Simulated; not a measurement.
TiO2 (6 atoms in the cell), run with an electronic-structure code.

```
crystal:
  lattice:
    - [4.640382412, 0.0, 0.0]
    - [0.0, 4.640382412, 0.0]
    - [0.0, 0.0, 3.0063836717]
  atoms:
    - { symbol: Ti, position: [0.0, 0.0, -0.034925682] }
    - { symbol: Ti, position: [0.5, 0.5, 0.534925682] }
    - { symbol: O, position: [0.3056475955, 0.3056475955, 0.0041071685] }
    - { symbol: O, position: [0.1943524045, 0.8056475955, 0.4958928315] }
    - { symbol: O, position: [0.6943524045, 0.6943524045, 0.0041071685] }
    - { symbol: O, position: [0.8056475955, 0.1943524045, 0.4958928315] }
basis:
  ecutwfc: 420
kpoints:
  mp_grid: { grid: [6, 6, 10] }
hamiltonian:
  xc: pbe
  hubbard: { sites: [{ species: Ti, l: d, u_eff: -5.0 }] }
scf:
  occupations: { method: gaussian, width: 0.05 }
  max_iter: 75
output:
  forces: true
  eigenvalues: true
  stress: true
```

Command:
```bash
dft run input.yaml --threads 2 --pin off --max-ram 5120MiB --backend cpu --events-out ev --progress --plain --runs-dir out
```

Will this run converge, and how?

The run converged; it took 9 iterations. The residual falls at every step. From the first spectrum the program read the system as an insulator and chose the Resta preconditioner. The input holds a fault (an enormous or negative U). The SCF closed all the same, which doesn't make the results meaningful for the real system.

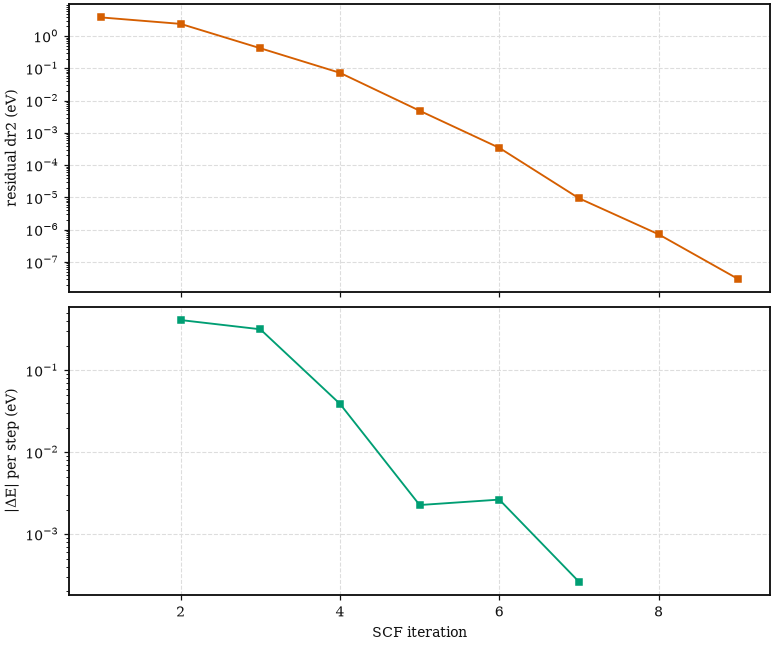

SCF iterations of a calculation: density residual dr2, step-to-step change of the Harris–Foulkes energy. Energy differences below 3 × 10⁻⁶ eV aren't drawn.

The run behind this (6 atoms in its input) took 17 s of wall time on 2 threads of Intel Xeon at 2.5 GHz (Skylake/Cascade Lake), with a peak memory of 0.45 GiB. The host was shared, and the program was a development build.
